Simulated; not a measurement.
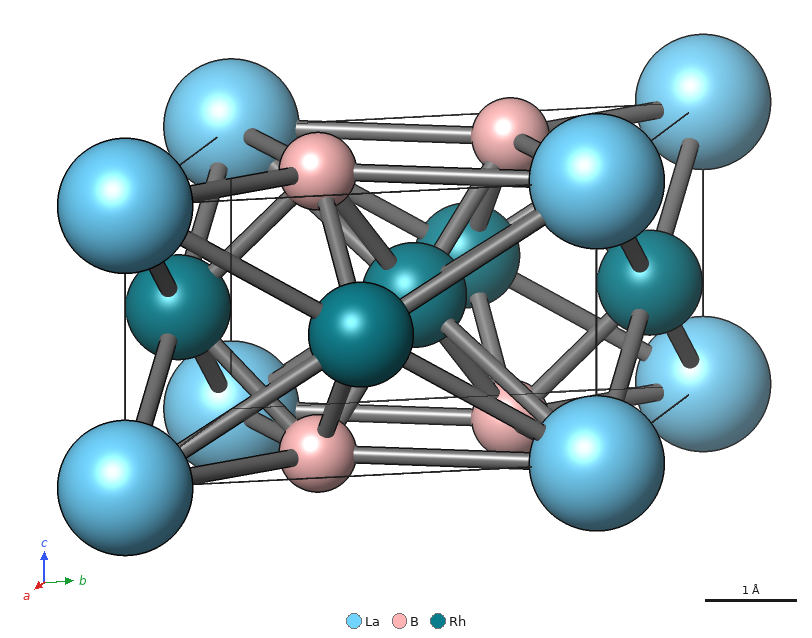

Crystal structure, ball-and-stick style, seen slightly off an axis. One conventional unit cell is framed, with atoms on its boundary repeated.

LaB2Rh3, CeCo₃B₂ type, space group P6/mmm (No. 191), a = 5.491 Å, b = 5.491 Å, c = 3.174 Å, α = 90.00°, β = 90.00°, γ = 120.00°. Origin of the cell: a structure as deposited in the Crystallography Open Database. Earlier steps of the study, as a rule a relaxation of our own, may have changed the cell and positions, so they can lie some per cent off the listed ones. It was the input of a calculation with the program.

This one geometry was computed with an electronic-structure code (DFT, plane waves, PAW) at four levels of theory: r2SCAN, LDA, PBE with spin-orbit coupling and PBEsol.

Question: Which level gives the highest pressure at this volume, and what does that say about its equilibrium volume?

Answer: Highest: PBE with spin-orbit coupling (0.0 GPa), which points to the largest equilibrium volume. Lowest, with the smallest volume: LDA (-11.0 GPa). Levels within 0.5 GPa of each other can't be told apart.

Question: How does the band gap change with the level of theory?

Answer: All levels give a metal.

Question: Collect the results in a table.

Answer:
| level | cutoff (eV) | k-mesh of the run's cell | gap (eV) | pressure (GPa) |
| --- | --- | --- | --- | --- |
| r2SCAN | 500 | 6×6×10 | metal | -2.5 |
| LDA | 420 | 6×6×10 | metal | -11.0 |
| PBE with spin-orbit coupling | 420 | 6×6×10 | metal | 0.0 |
| PBEsol | 420 | 6×6×10 | metal | -6.8 |

Gaps are taken on the k-mesh, the band path or extra points of each run.

Wall times with 6 atoms in the input: LDA single point, 2.4 s; PBEsol single point, 2.5 s; r2SCAN single point, 6.2 s; PBE single point with spin-orbit coupling, 28 s. They ran on 4 threads of Arm Neoverse V2. Launch command: `dft run input.yaml --threads 4 --pin off --max-ram 7168MiB --backend cpu --events-out ev --progress --plain --runs-dir out`. Each time covers all that its run computed. The hosts were shared, so the times are rough. The program was a development build.
